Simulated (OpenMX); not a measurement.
**CdO: 7 runs along one coordinate**

System: CdO (Fm-3m, 2 atoms in the cell).
Method: Kohn-Sham DFT of a periodic cell, PBE, OpenMX 2013 PBE set, no spin polarisation (OpenMX 3.8.5).

The 7 runs differ only in the geometry, by an even scaling of the cell at fixed fractional positions. The structure derives from an entry of the Crystallography Open Database.

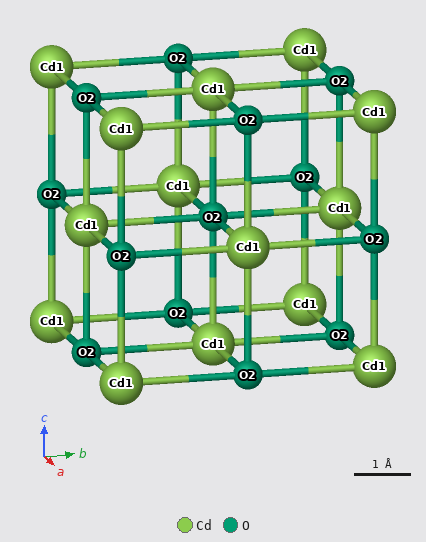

Figure 1. The structure of run 4 (ball-and-stick view of the cell 4 times as large as that of the calculation, set on its symmetry axes, seen slightly off an axis; atoms are numbered from 1 in the order of the input).

### Input of run 4
```
System.CurrrentDirectory             ./
System.Name                          CdO
DATA.PATH                            ./DFT_DATA13
level.of.stdout                      1
level.of.fileout                     0
Species.Number                       2
<Definition.of.Atomic.Species
  Cd  Cd7.0-s3p2d2           Cd_PBE13
  O   O6.0-s2p2d1            O_PBE13
Definition.of.Atomic.Species>

Atoms.Number                         2
Atoms.SpeciesAndCoordinates.Unit     FRAC
<Atoms.SpeciesAndCoordinates
    1  Cd    0.0000000000    0.0000000000    0.0000000000   6.000  6.000
    2  O     0.5000000000    0.5000000000    0.5000000000   3.000  3.000
Atoms.SpeciesAndCoordinates>

Atoms.UnitVectors.Unit               Ang
<Atoms.UnitVectors
     0.0000000000    2.3495000000    2.3495000000
     2.3495000000    0.0000000000    2.3495000000
     2.3495000000    2.3495000000    0.0000000000
Atoms.UnitVectors>

scf.XcType                           GGA-PBE
scf.SpinPolarization                 off
scf.ElectronicTemperature            580.226
scf.energycutoff                     500.0
scf.maxIter                          100
scf.EigenvalueSolver                 band
scf.Kgrid                            11 11 11
scf.Mixing.Type                      rmm-diisk
scf.Init.Mixing.Weight               0.05
scf.Min.Mixing.Weight                0.001
scf.Max.Mixing.Weight                0.3
scf.Mixing.History                   25
scf.Mixing.StartPulay                8
scf.criterion                        1.0e-8
scf.stress.tensor                    on
MD.Type                              nomd
```

Command:
```bash
openmx CdO.dat -nt 1 > CdO.std
```

Run 6 has the same physical settings and fractional positions; its lattice vectors (Å) are:
```
   0.000000    2.380418    2.380418
   2.380418    0.000000    2.380418
   2.380418    2.380418    0.000000
```

### Results, with one run withheld

| run | volume per atom (Å³) | free energy per atom, from the lowest run given (meV) |
| --- | --- | --- |
| 1 | 12.191 | 77.71 |
| 2 | 12.451 | 50.95 |
| 3 | 12.710 | 30.41 |
| 4 | 12.970 | 15.65 |
| 5 | 13.229 | 6.12 |
| 6 | 13.488 | ? |
| 7 | 13.748 | 0.00 |

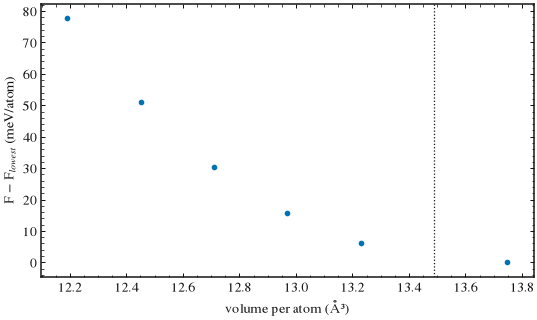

Figure 2. Free energy per atom of the runs given; the dotted line marks run 6.

What should run 6 give?

A cubic polynomial in V^(−2/3) (the Birch–Murnaghan form), fitted to the 6 runs given, misses them by at most 0.08 meV per atom. With x = V^(−2/3) − 0.18212 Å⁻², it reads F = 20.922 + 5787.6 x + 4.0432e+05 x² + 8.3457e+05 x³ (meV per atom). At run 6 it gives 0.99 meV per atom, and the run itself gives 1.00. The fit has its minimum at 13.684 Å³ per atom, where V d²F/dV² gives 123 GPa: the bulk modulus at this level, since symmetry fixes the shape and the positions.

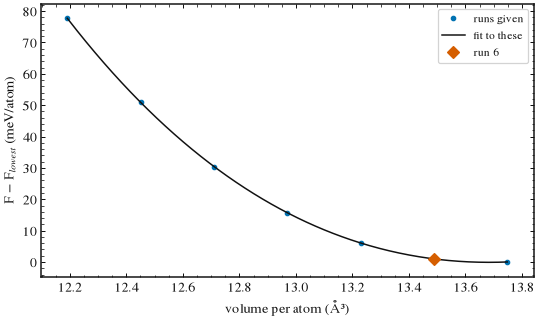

Figure 3. The fit and the withheld run.

### Some lines of the output (run 6)
```
[...]
  Cell_Volume =    182.048116652287 (Bohr^3)
        Total energy (Hartree) at MD = 1
   kloop=0
   kloop=1
   kloop=665
```

Notes: With a small basis of atomic orbitals these values can differ much from converged plane-wave results.

Run times: 7 timed runs behind this (PBE single point; inputs of 2 atoms) took 77 to 94 s of wall time each (median 85 s), on one thread of Arm Neoverse V1. The hosts were shared, so the times are rough.
